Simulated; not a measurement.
# Calculations on VO₂

**1. Relaxation**

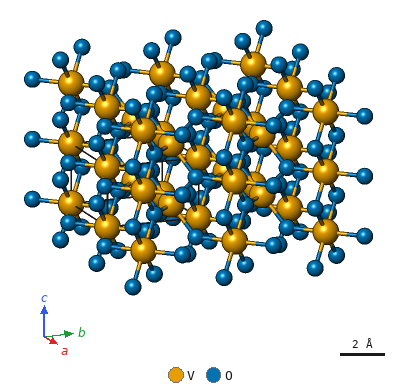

Crystalline VO$_{2}$ (set up in P4_2/mnm), before the relaxation. A ball-and-stick model of the cell of the calculation, repeated 2 × 2 × 2 with one cell outlined, seen from a free direction.

The calculation used DFT PBE, scalar-relativistic, plane waves, PAW.

Input
```yaml
crystal:
  lattice:
    - [4.53, 0.0, 0.0]
    - [0.0, 4.53, 0.0]
    - [0.0, 0.0, 2.869]
  atoms:
    - { symbol: V, position: [0.0, 0.0, 0.0], spin: 0.91 }
    - { symbol: V, position: [0.5, 0.5, 0.5], spin: 0.91 }
    - { symbol: O, position: [0.305, 0.305, 0.0] }
    - { symbol: O, position: [0.195, 0.805, 0.5] }
    - { symbol: O, position: [0.695, 0.695, 0.0] }
    - { symbol: O, position: [0.805, 0.195, 0.5] }
basis:
  ecutwfc: 420
kpoints:
  mp_grid: { grid: [8, 8, 12] }
hamiltonian:
  xc: pbe
scf:
  occupations: { method: gaussian, width: 0.1 }
output:
  forces: true
  stress: true
  eigenvalues: true
  populations: true
magnetization:
  spin_polarized: true
relax:
  adjacent_minimum: "off"
  f_tol: 0.005
  max_steps: 80
  cell: { stress_tol: 0.05 }
```

Launched with:
```bash
dft run input.yaml --threads 4 --pin off --max-ram 8192MiB --backend cpu --events-out ev --progress --plain --runs-dir out
```

**Where does the relaxation end?**

The largest moves relative to the cell, 0.032 Å, are those of O3, O4, O5 and O6. O6 goes along [−1 1 0]. V stays in place. Cell: a = b 4.530 → 4.584 Å (+1.2 %), c 2.869 → 2.838 Å (−1.1 %). Volume +1.3 %. Among the contacts that change: V1–V1 2.869 → 2.838 Å, V1–O4 1.902 → 1.922 Å, V1–O3 1.954 → 1.945 Å. Among the angles between lasting bonds that change: O4–V1–O4 97.9° → 95.2°, V2–O3–V2 97.9° → 95.2°, O4–V1–O6 82.1° → 84.8°. The space group stays P4_2/mnm (No. 136). After 4 accepted moves (6 points after the start) the energy has fallen by 9.7 meV per atom. Largest force component: 0.4 eV/Å at the start, under 0.0001 eV/Å at the end. Pressure: 4.50 GPa at the start and 0.01 GPa at the end. The SCF was repeated twice at an unchanged geometry on a basis and grid sized afresh for the cell, which shifted the energy by 0.8 meV per atom at most.

The end point in the same view:

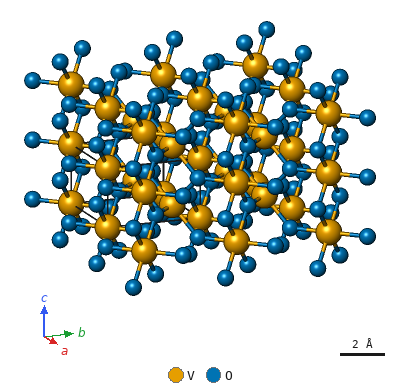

**2. Relaxation**

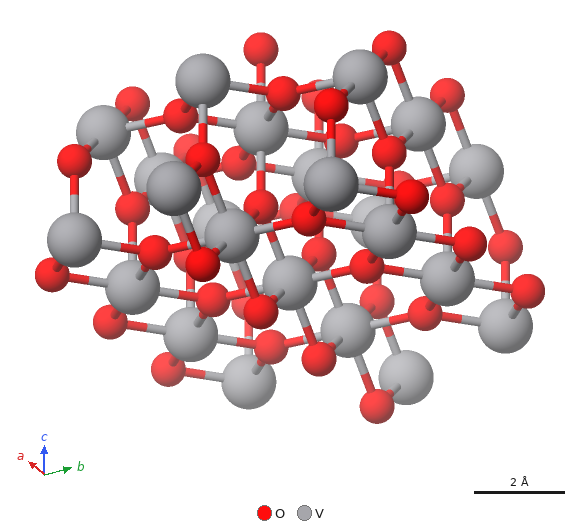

A slab of composition VO2 (cut from the P4_2/mnm phase), before the relaxation. A ball-and-stick model of the atoms within 5.8 Å of the atom that moves most (axes of the 3 × 1 repeat of the cell, outlined in the plane, without the vacuum), seen from a free direction.

Case: (1 1 0) slab, atoms relaxed. The slab is the (1 1 0) face of VO2.

The calculation used an electronic-structure code, DFT PBE, scalar-relativistic, plane waves, PAW.

The input:
```yaml
crystal:
  lattice:
    - [2.8383680537, 0.0, 0.0]
    - [0.0, 6.4821129199, 0.0]
    - [0.0, 0.0, 27.3161072223]
  atoms:
    - { symbol: O, position: [0.0, 0.0, 0.2745632802] }
    - { symbol: V, position: [0.0, 0.5, 0.3220249814], spin: 0.92 }
    - { symbol: V, position: [0.5, 0.0, 0.3220249814], spin: 0.92 }
    - { symbol: O, position: [0.5, 0.2999928515, 0.3220249814] }
    - { symbol: O, position: [0.5, 0.7000071485, 0.3220249814] }
    - { symbol: O, position: [0.0, 0.0, 0.3694866827] }
    - { symbol: O, position: [0.0, 0.5, 0.3932132925] }
    - { symbol: V, position: [0.0, 0.0, 0.4406749938], spin: 0.92 }
    - { symbol: V, position: [0.5, 0.5, 0.4406749938], spin: 0.92 }
    - { symbol: O, position: [0.5, 0.7999928515, 0.4406749938] }
    - { symbol: O, position: [0.5, 0.2000071485, 0.4406749938] }
    - { symbol: O, position: [0.0, 0.5, 0.4881366951] }
    - { symbol: O, position: [0.0, 0.0, 0.5118633049] }
    - { symbol: V, position: [0.0, 0.5, 0.5593250062], spin: 0.92 }
    - { symbol: V, position: [0.5, 0.0, 0.5593250062], spin: 0.92 }
    - { symbol: O, position: [0.5, 0.2999928515, 0.5593250062] }
    - { symbol: O, position: [0.5, 0.7000071485, 0.5593250062] }
    - { symbol: O, position: [0.0, 0.0, 0.6067867075] }
    - { symbol: O, position: [0.0, 0.5, 0.6305133173] }
    - { symbol: V, position: [0.0, 0.0, 0.6779750186], spin: 0.92 }
    - { symbol: V, position: [0.5, 0.5, 0.6779750186], spin: 0.92 }
    - { symbol: O, position: [0.5, 0.7999928515, 0.6779750186] }
    - { symbol: O, position: [0.5, 0.2000071485, 0.6779750186] }
    - { symbol: O, position: [0.0, 0.5, 0.7254367198] }
basis:
  ecutwfc: 420
kpoints:
  mp_grid: { grid: [12, 6, 1] }
hamiltonian:
  xc: pbe
scf:
  occupations: { method: gaussian, width: 0.1 }
output:
  forces: true
  eigenvalues: true
  populations: true
  write_density: true
  write_potential: true
  elf: true
  volumetric_format: npy
magnetization:
  spin_polarized: true
relax:
  adjacent_minimum: "off"
  f_tol: 0.02
  max_steps: 60
efield:
  axis: 3
  dipole_correction: true
  ramp_width: 0.04
checkpoint:
  read: start.run
  write: ck
  compress: false
  write_wavefunctions: false
  write_every: 100000
```

Launched with:
```bash
dft run input.yaml --threads 4 --pin off --max-ram 8192MiB --backend cpu --events-out ev --progress --plain --runs-dir out
```

Question: What does the optimiser find from here?

Answer: The largest moves relative to the layer's centre, 0.32 Å, are those of V3 and V21. V3 goes along the normal (−c). Largest moves by element: V 0.32 Å, O 0.22 Å. The lattice vectors keep their values. Some distances before and after: V2–O7 1.945 → 1.731 Å, V8–O13 1.945 → 2.158 Å, O1–V3 1.922 → 1.774 Å, O6–V8 1.945 → 1.821 Å. Among the angles between lasting bonds that change: O4–V2–O5 180.0° → 155.0°, O10–V8–O11 180.0° → 167.3°, O4–V2–O7 90.0° → 102.5°. After 6 geometry steps the energy has fallen by 2.208 eV per cell of the calculation. Largest force component: 3.3 eV/Å at the start, 0.012 eV/Å at the end. Cost: 8.2 min on 4 threads of Intel(R) Xeon(R) 6975P-C (Granite Rapids) (shared host), peak memory 3.3 GiB.

The end point in the same view:

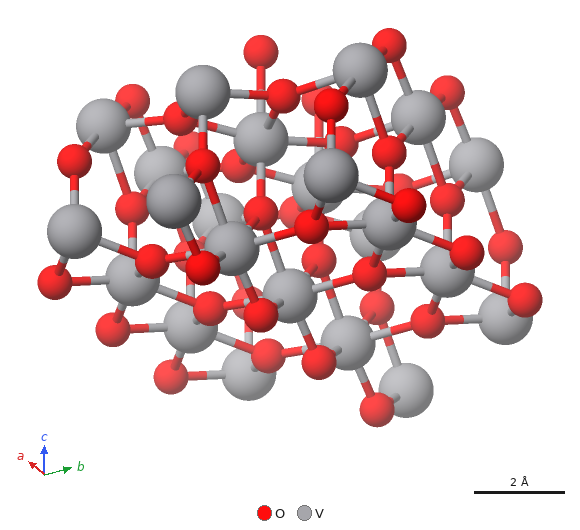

**3. A change**

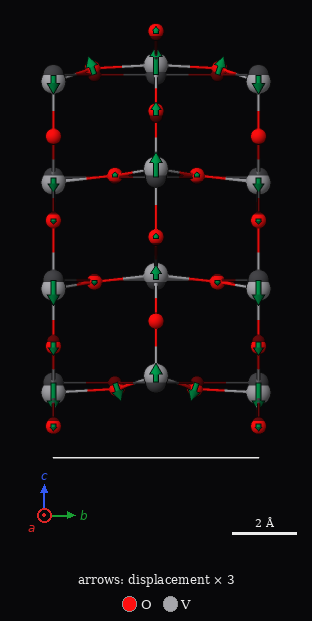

A (1 1 0) slab of VO2 as cut from the relaxed bulk, drawn pale, and a changed version of it, drawn solid. The green arrows show how the atoms are displaced, magnified 3 times. A ball-and-stick model of the 2 × 1 repeat of the cell, outlined in the plane, without the vacuum, seen along the a axis.

Computed with an electronic-structure code, DFT PBE, scalar-relativistic, plane waves, PAW. Settings: plane-wave cutoff 420 eV; occupations gaussian; smearing width 0.1 eV; collinear spin. The k-mesh is chosen for each cell (12×6×11, 12×6×1).

Question: What was done to the structure, and with what result?

Answer: The atoms of the slab are relaxed at the bulk's in-plane cell. The surface energy (mean of the two faces) falls from 1.14 to 0.17 J/m². The top spacing, between the O and V2O2 planes, goes from 1.30 to 1.25 Å (−3.4 %), the bottom one (O to V2O2) from 1.30 to 1.25 Å (−3.4 %). The lattice vectors keep their values. The largest moves relative to the layer's centre, 0.32 Å, are those of V atoms. Largest moves by element: V 0.32 Å, O 0.22 Å. Among the bonded contacts that change: O–V 1.945 → 1.731 to 2.158 Å, O–V 1.922 → 1.774 to 2.037 Å.
